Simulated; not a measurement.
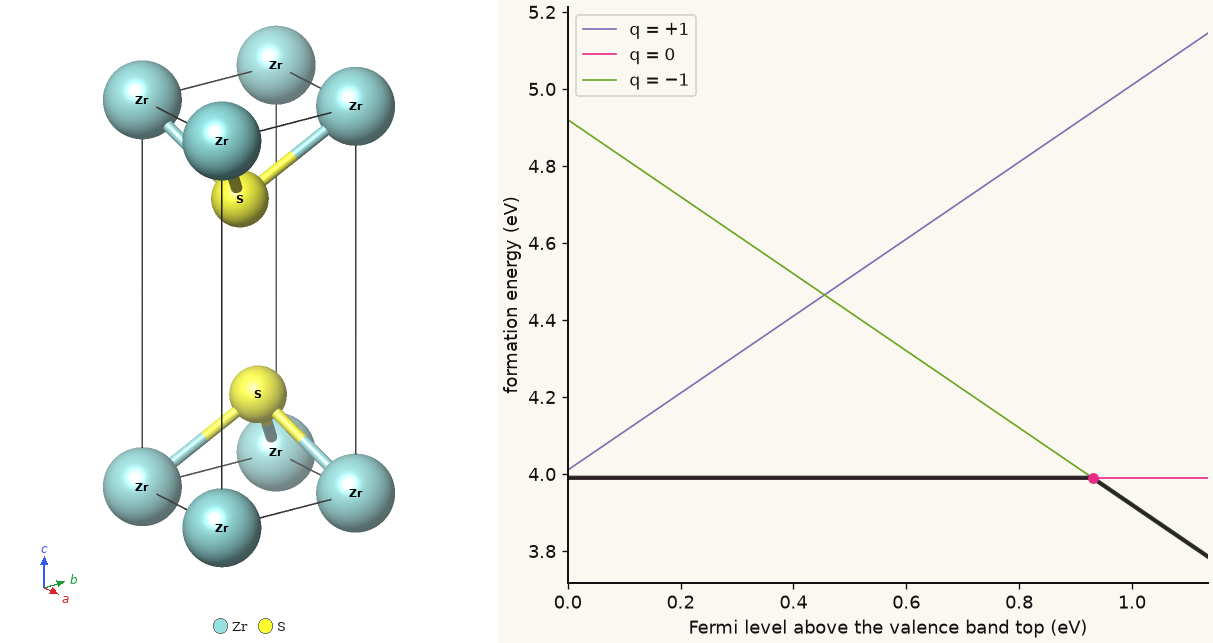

The picture above shows the formation energy of each charge state against the Fermi level for substitution (removed Zr, added Si) in ZrS₂. The thick line follows the lowest charge state; the axis spans the host's computed gap. The cell is drawn beside the plot.

Cell as given: a = 3.685 Å, b = 3.685 Å, c = 6.758 Å, α = 90.00°, β = 90.00°, γ = 120.00°; 3 atoms.

Method: charge states of a point defect in a periodic supercell, each relaxed, energies over the elements' standard states with the Fermi level at the host's valence band top, point-charge and potential alignment terms added, no band filling term, levels over that top; plane waves with PAW datasets; energies extrapolated to zero smearing. Level: PBE, allowed.

host atoms in supercell 27; wave cutoff 420 eV; k mesh 2×2×2; occupations Gaussian; smearing width 0.01 eV; k shift (0.5, 0.5, 0.5) (mesh steps); start displacement 0.05 Å; defect kind substitution; removed element Zr; added element Si; defect place (0, 0, 0) (fraction of the host cell vector); host gap 1.135 eV; static dielectric xx yy zz (53.02, 53.02, 3.73).

At which Fermi levels does the stable charge change?

The stable charge changes at 0.93 eV (0/−1) above the valence band top.

Which charge is stable in p-type, intrinsic and n-type conditions?

Of the charges run, the lowest is 0 at the valence band top, 0 at mid-gap and −1 at the conduction band bottom, 1.14 eV higher.

What is the formation energy at mid-gap?

With the Fermi level at mid-gap the formation energy is 4.0 eV against the elements' standard states.

Keep in mind: a crossing between the sampled k points may be missed; bands overlap; charged cell in a neutralising background; coarse k mesh; fractional moment from partly filled bands; narrow smearing for a metal; potential alignment in doubt; random start near the defect, other minima possible; small supercell; starting moments lost.

Wall times with 27 atoms in the input: PBE single point, 9.1 s on 4 threads of Arm Neoverse V1; PBE relaxation (3 runs), 55 s to 2.6 min each on 4 threads of Intel Xeon Platinum 8488C (Sapphire Rapids). Launch command: `dft run input.yaml --threads 4 --pin off --max-ram 10240MiB --backend cpu --events-out ev --progress --plain --runs-dir out`. The times give a sense of scale, and aren't a controlled comparison. The machines were shared, and the program was a development build.
